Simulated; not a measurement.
Structure data:

```
CELL_PARAMETERS angstrom
3.23510 0.00000 0.00000
0.00000 3.23510 0.00000
0.00000 0.00000 4.55655
ATOMIC_POSITIONS crystal
Al 0.50000 0.50000 0.50000
Ga 0.00000 0.00000 0.00000
N 0.50000 0.00000 0.73826
N 0.00000 0.50000 0.26174
```

### Work out the structure from the coordinates.

The structure is one of AlGaN₂. It takes space group P-4m2 (No. 115) on a primitive tetragonal lattice. Content of the cell: 1 Al, 1 Ga, 2 N (Z = 1). Around each Al lie four N in a tetrahedral arrangement at 1.95 Å. About every Ga there are four N in a tetrahedral arrangement at 2.01 Å. The neighbours of N are two Al and two Ga in a tetrahedral arrangement (1.95 Å to Al, 2.01 Å to Ga). The bonds build a three-dimensional framework.

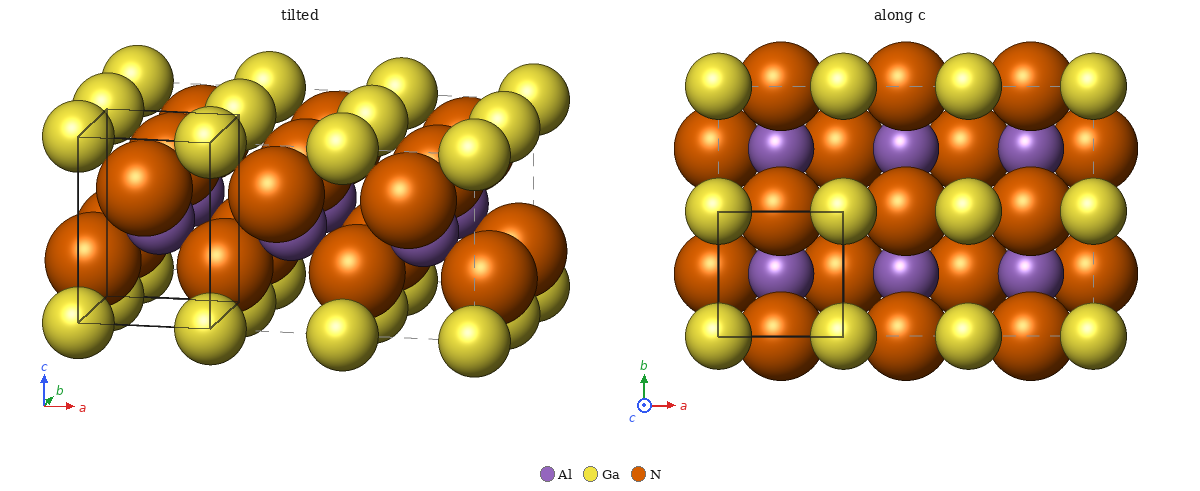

An orthographic space-filling view of the structure, slightly off an axis and along the c axis. One conventional unit cell is drawn solid; the view covers 3×2×1 cells. Colours: aluminium purple, gallium yellow, nitrogen orange.

Starting structure: a structure listed in the Materials Project. The cell was then strained or its atoms displaced on purpose. It went into a calculation with the program.

At this level of theory the cell isn't at rest (stretched, at -14 GPa), so its distances can differ from those at equilibrium, the more so the softer the solid.

The PBEsol single point behind this (4 atoms in its input) needed 4.3 s of wall time on one thread of Arm Neoverse V2, with a peak memory of 0.34 GiB. Command: `dft run input.yaml --threads 1 --pin off --max-ram 2560MiB --backend cpu --events-out ev --progress --plain --runs-dir out`. The host was shared with other jobs. The program was a development build.
